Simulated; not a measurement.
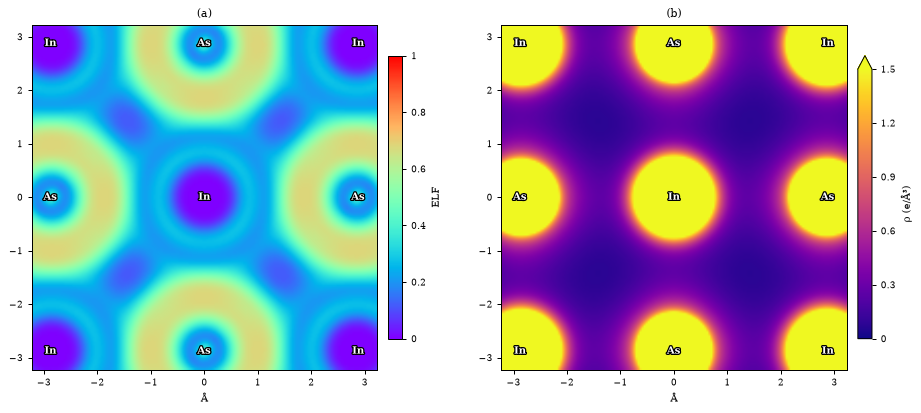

InAs. (a) ELF; (b) valence electron density on the (001) plane of the conventional cell.

Space group Fm-3m; a cell that goes back to a database of computed crystals (as listed there, or changed since), not necessarily the ambient phase.

Computed with Kohn-Sham DFT of a periodic cell, PBE, built-in PAW.

Core electrons are frozen (PAW), and the valence fields are smoothed inside the atomic spheres.

**Interpret the plot.**

The section cuts through In and As sites. In–As (2.88 Å): ρ at the midpoint is about 0.26 e/Å³; the ELF is about 0.45 at the midpoint and 0.20 at its lowest between the atoms. Between the atoms the lowest density in this plane is 0.08 e/Å³.

Timing: the PBE single point behind this (2 atoms in its input) needed 1.1 s (wall time) on 2 threads of Arm Neoverse V2, with a peak memory of 0.32 GiB. The host was shared with other jobs. The program was a development build.
